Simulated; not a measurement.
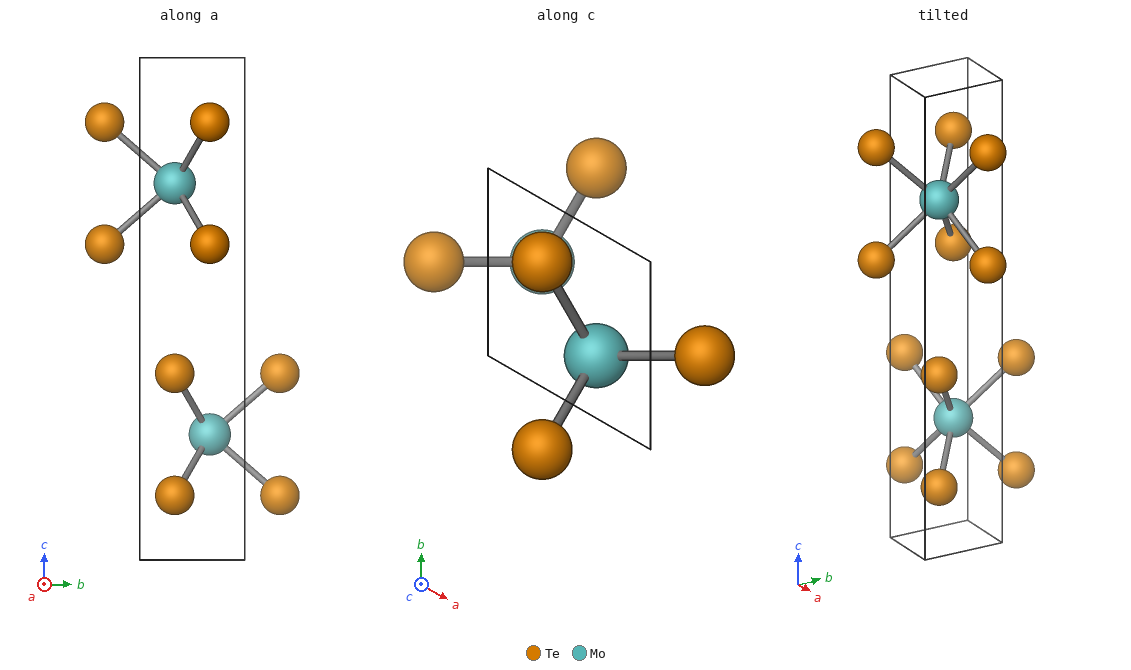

Shown here is a ball-and-stick view of the crystal, taken along the a axis, along the c axis and slightly off an axis. Thin lines show the conventional unit cell, with boundary atoms drawn in all their periodic places. Some atoms of the next cells are drawn as well.

- This is Te₂Mo.
- Its lattice is primitive hexagonal, its space group P6_3/mmc (No. 194).
- The prototype is 2H molybdenite (MoS₂) type.
- The cell holds 6 atoms (4 Te, 2 Mo), Z = 2.
- Each Te atom is coordinated by three Mo in a trigonal pyramidal arrangement. Mo bonds to six Te in a trigonal prismatic arrangement.
- The contacts within bonding distance build Te2Mo layers parallel to (001).

The initial geometry was a structure listed in the Materials Project. The picture shows the end point of a geometry optimisation with DFT r2SCAN, scalar-relativistic, plane waves, PAW.

Cost: a run of the r2SCAN cell relaxation behind this (6 atoms in its input) took 1.8 min on one thread of Intel Xeon Platinum 8488C (Sapphire Rapids), with a peak memory of 0.98 GiB. The host was shared, so the time is rough. The program was a development build.
